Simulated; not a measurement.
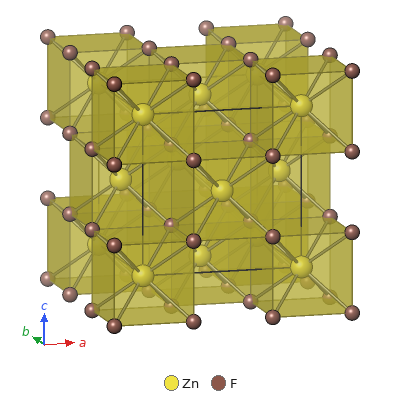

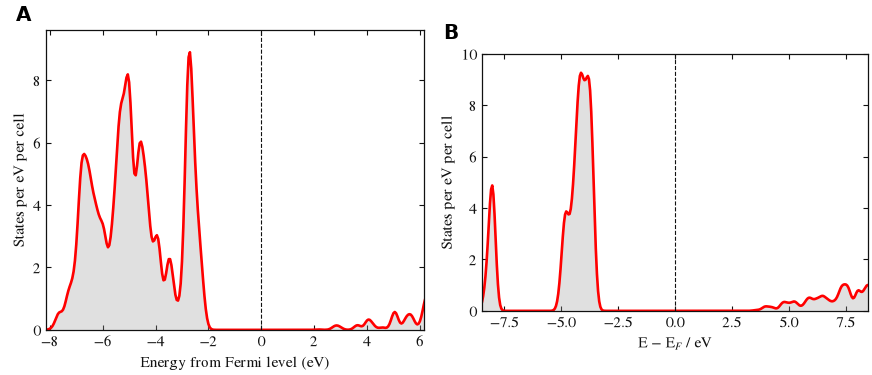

The first picture shows a structure, the second two computed total densities of states of different materials (energies from the Fermi level, put mid-gap where there is a gap; curves built from the levels of the k mesh are broadened by Gaussians of 0.3 to 0.4 eV). The structure was calculated with DFT, r2SCAN, plane waves, PAW, no spin polarisation.

Which plot belongs to the structure shown?

A. The structure is ZnF2, space group Fm-3m, 3 atoms in the cell, fluorite type, and the calculation gives a gap of 4.3 eV. The other plot: B is NaHF2, space group R-3m (No. 166), 4 atoms in the cell, uniaxial (z) strain +3.9% (PBE, gap 7.0 eV).

Wall times: PBE single point (4 atoms), 0.97 s on 4 threads of Arm Neoverse V1; r2SCAN single point (3 atoms), 1.8 s on 2 threads of Arm Neoverse V2. Each time covers all that its run computed. The hosts were shared, and the program was a development build.
